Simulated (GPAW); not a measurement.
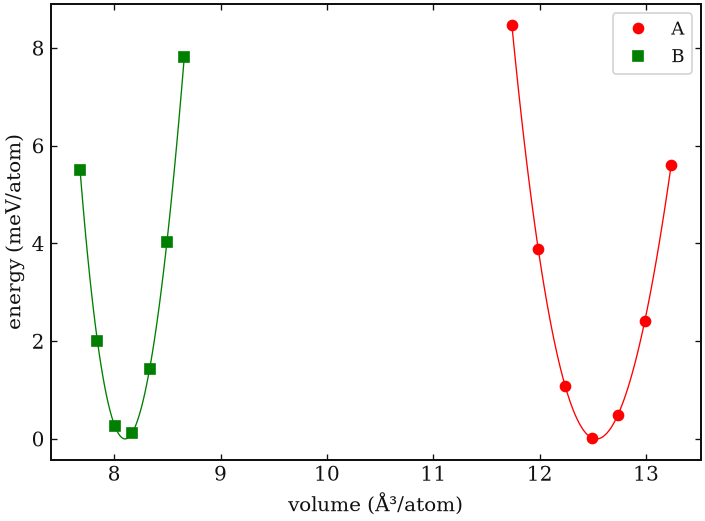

The figure compares two calculations of the energy against volume, each curve from its own zero. The first is for LiF, space group Fm-3m (No. 225).

The cell holds 2 atoms.

How it was computed, with GPAW 26.7.0: PAW DFT in plane waves, on a grid or in atomic orbitals, no spin polarisation; energies at scaled volumes of the given cell, shape and fractions fixed, counted from the fit's minimum, third-order Birch-Murnaghan fit. Level: PBEsol.

k mesh 11×11×11; occupations Fermi–Dirac; smearing width 0.05 eV; potentials PAW data sets made by gpaw setup for the functional; wave cutoff 800 eV; program settings basis pw.

In the second, Li is replaced by Na on all its sites, which gives NaF in the same structure. The second calculation uses k mesh 10×10×10.

> Which of A and B is the second calculation, and what did the change do?

A. The equilibrium volume rises from 8.10 to 12.53 Å³/atom (+55 %) and the bulk modulus falls from 73.1 to 49.2 GPa (−33 %).

For both, limits of the calculation: the fit and the printed pressures may not fully agree, or the minimum may lie near the end of the range.

V0 and the bulk modulus come from third-order Birch–Murnaghan fits.

Timing: of two timed runs behind this (PBEsol equation of state; inputs of 2 atoms), the shorter took 72 s of wall time and the longer 1.9 min, on one thread of Arm Neoverse N1 or Intel Xeon 6975P-C (Granite Rapids). The hosts were shared with other jobs.
